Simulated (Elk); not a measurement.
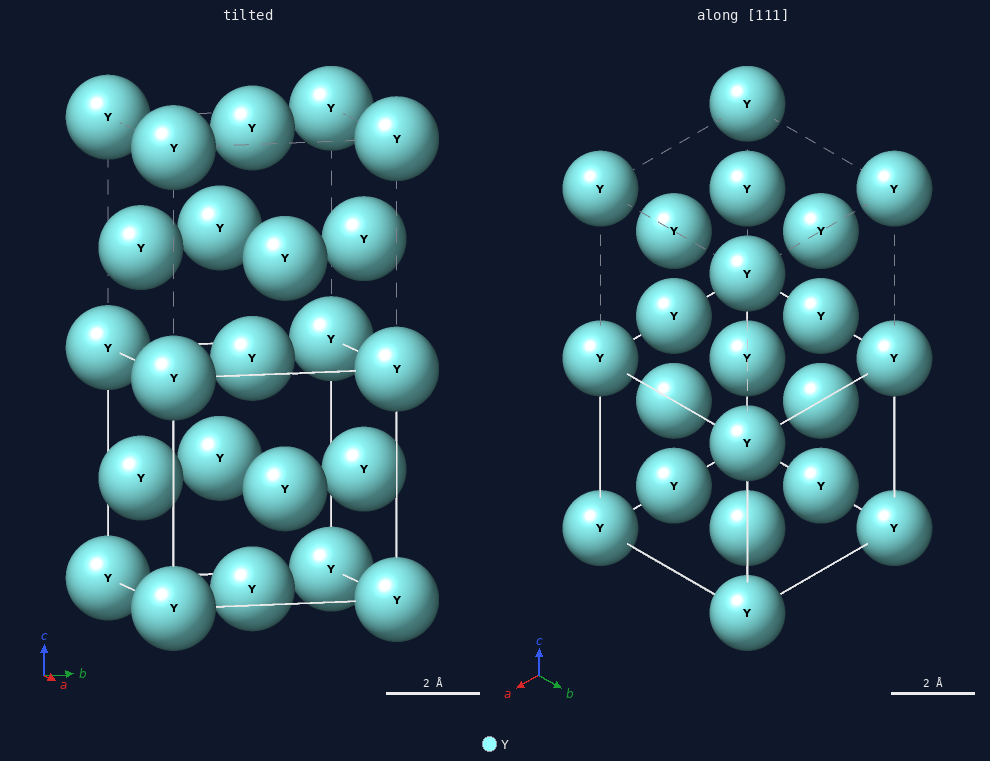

The crystal in a spheres-only representation, seen slightly off an axis and along [111]. Shown are 1×1×2 repeats of the conventional unit cell, one of them outlined in solid lines. Cell: a = 5.035 Å, b = 5.035 Å, c = 5.035 Å, α = 90.00°, β = 90.00°, γ = 90.00°.

- The element is yttrium.
- It is face-centred cubic, space group Fm-3m (No. 225).
- The structure is of the kind named face-centred cubic (Cu type).
- The cell holds four atoms.
- Each Y atom is coordinated by twelve Y in a cuboctahedral arrangement at about 3.6 Å.

Starting structure: a structure listed in the Materials Project. The cell was then strained or its atoms displaced on purpose. It was run through Elk as a DFT input.

The Elk run behind this took 6.5 s (wall time) on one thread (processor not recorded). The command was `OMP_NUM_THREADS=1 elk`.
